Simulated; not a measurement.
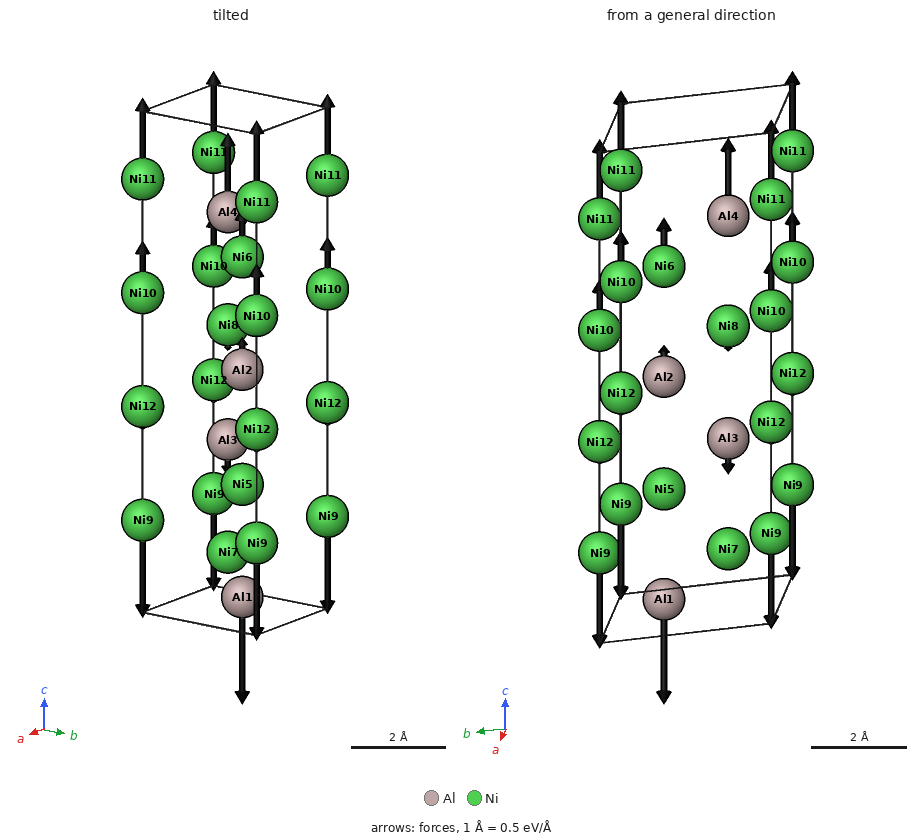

Crystal structure, spheres-only style, seen slightly off an axis and from a general direction. One simulation cell is outlined, and atoms on its boundary appear in each equivalent place. The arrows are the computed forces on the atoms.

System: AlNi$_{2}$. Setup: DFT r2SCAN, scalar-relativistic, plane waves, PAW; a plane-wave cutoff of 500 eV, Brillouin-zone sampling on a 14×14×5 mesh, Gaussian smearing of 0.15 eV, no spin polarisation (a spin-restricted run, not always the ground state).

Question: Is the structure at a minimum of the energy?

Answer: No. The atoms still feel forces of up to about 0.95 eV/Å, far above a usual threshold of 0.01 to 0.03 eV/Å.

The cell started as a structure listed in the Materials Project. The crystal was then opened or pressed together across a cut. It was run through an electronic-structure code as a DFT input.

Time and hardware: the r2SCAN single point behind this (12 atoms in its input) took 80 s of wall time on 2 threads of AMD EPYC 9R45 (Zen 5), with a peak memory of 1.6 GiB. The host was shared, so the time is rough. The program was a development build.
